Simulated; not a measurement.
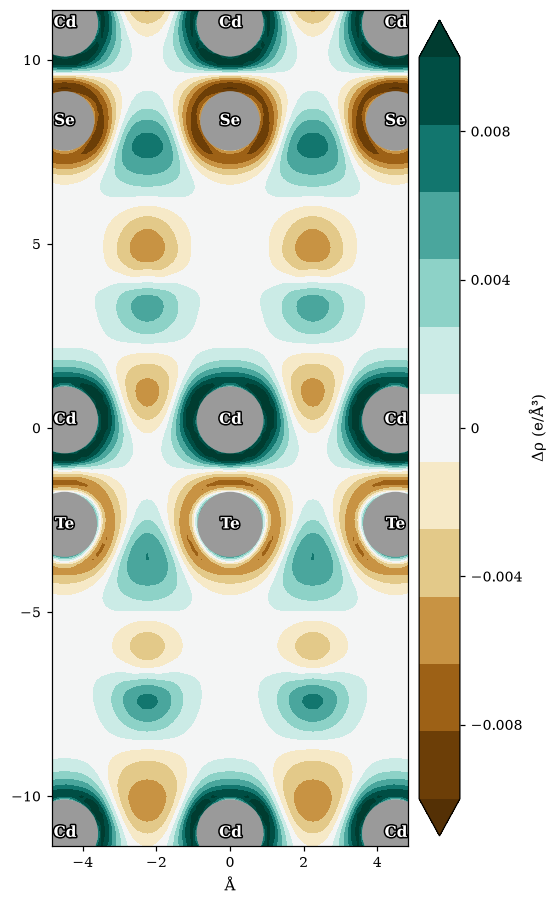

Cd2TeSe: difference of two self-consistent densities at the same geometry, ρ(PBEsol) − ρ(r2SCAN), on the (100) plane of the conventional cell. Grey discs cover the cores, where the PAW densities can't be compared. Cores are masked to 0.9 Å (Cd), 0.9 Å (Te) and 0.8 Å (Se).

Space group R3m. Spin-orbit coupling, left out here, splits and shifts the levels of such heavy elements, by tenths of an eV up to several eV. The cell comes from a database of computed structures, not from a measurement.

Both runs: unnamed code, scalar-relativistic, plane waves and PAW, cutoffs of 420 and 500 eV, same k-points and PAW files (made with PBE).

How does the change of level move the electrons?

Answer. Against r2SCAN, and outside the masked cores, the largest gain, 0.015 e/Å³, lies 1.0 Å from a cadmium nucleus and 1.7 Å from a selenium one, and the largest loss, 0.011 e/Å³, lies 0.9 Å from a selenium nucleus. Bader charges are Cd +0.65 to +0.79, Te −0.61 and Se −0.82 e with r2SCAN and Cd +0.52 to +0.66, Te −0.48 and Se −0.69 e with PBEsol. At this volume the pressure is 0 GPa with r2SCAN and −1 GPa with PBEsol. The gap on the mesh is 0.66 eV with r2SCAN and 0.11 eV with PBEsol.

Of two timed runs behind this (inputs of 4 atoms), the shorter needed 48 s of wall time and the longer 82 s, on one thread of Intel Xeon 6975P-C (Granite Rapids). Launch command: `dft run input.yaml --threads 1 --pin off --max-ram 2560MiB --backend cpu --events-out ev --progress --plain --runs-dir out`. The hosts were shared, and the program was a development build.
